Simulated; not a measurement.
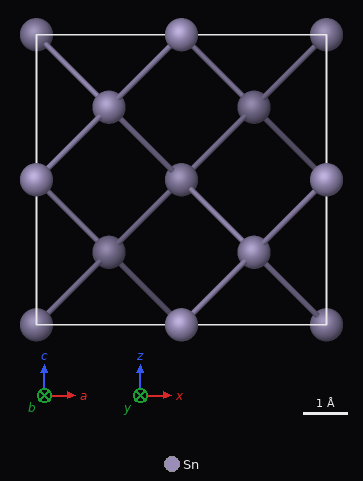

A scan of solid Sn (Fd-3m): the cell is strained along x alone, with the atoms kept at their fractional coordinates. x, y and z are the Cartesian axes of the input. The picture shows the reference cell. The picture is a ball-and-stick view of the conventional cell (4 times the calculation's cell), seen along the b axis. Lengths and directions refer to the drawn axes.

These are results of DFT PBE, scalar-relativistic, plane waves, PAW, not measurements. (plane-wave cutoff 420 eV; k-point mesh 16 × 16 × 16; occupations gaussian; smearing width 0.15 eV; no spin polarisation). Energies (free energies at the smearing named) are counted from the relaxed crystal.

Input file:
```yaml
crystal:
  lattice:
    - [0.0, 3.3281477812, 3.3281477812]
    - [3.3281477812, 0.0, 3.3281477812]
    - [3.3281477812, 3.3281477812, 0.0]
  atoms:
    - { symbol: Sn, position: [0.5, 0.5, 0.5] }
    - { symbol: Sn, position: [0.75, 0.75, 0.75] }
basis:
  ecutwfc: 420
kpoints:
  mp_grid: { grid: [16, 16, 16] }
hamiltonian:
  xc: pbe
scf:
  occupations: { method: gaussian, width: 0.15 }
output:
  forces: true
  stress: true
  eigenvalues: true
```

Launched with:
```bash
dft run input.yaml --threads 1 --pin off --max-ram 2560MiB --backend cpu --events-out ev --progress --plain --runs-dir out
```

Question: What energies does the calculation give (the strain: −0.0600, −0.0450, −0.0300, −0.0150, 0.0000, 0.0150, 0.0300, 0.0450, 0.0525, 0.0600)?

Answer:
| strain | ΔE (meV/atom) |
| --- | --- |
| −0.0600 | 23.8 |
| −0.0450 | 13.1 |
| −0.0300 | 5.7 |
| −0.0150 | 1.4 |
| 0.0000 | 0.0 |
| 0.0150 | 1.5 |
| 0.0300 | 5.7 |
| 0.0450 | 12.4 |
| 0.0525 | 16.7 |
| 0.0600 | 21.5 |

The lowest computed point lies at the strain 0.00 (0.0 meV/atom). The end points stand at 23.8 meV/atom (−0.06) and 21.5 meV/atom (0.06). The curvature at zero strain, (1/V) d²E/dε², is about 55 GPa; it is C₁₁ with clamped ions. The distortion takes the space group from Fd-3m to I4_1/amd. At the strain −0.06 the cell of the drawing goes a 6.656 → 6.257 Å.

Cost: 10 of the runs behind this (PBE single point; inputs of 2 atoms) took 9.2 to 33 s of wall time each (median 23 s), on one thread of Intel Xeon Platinum 8375C (Ice Lake). The hosts were shared with other jobs. The program was a development build.
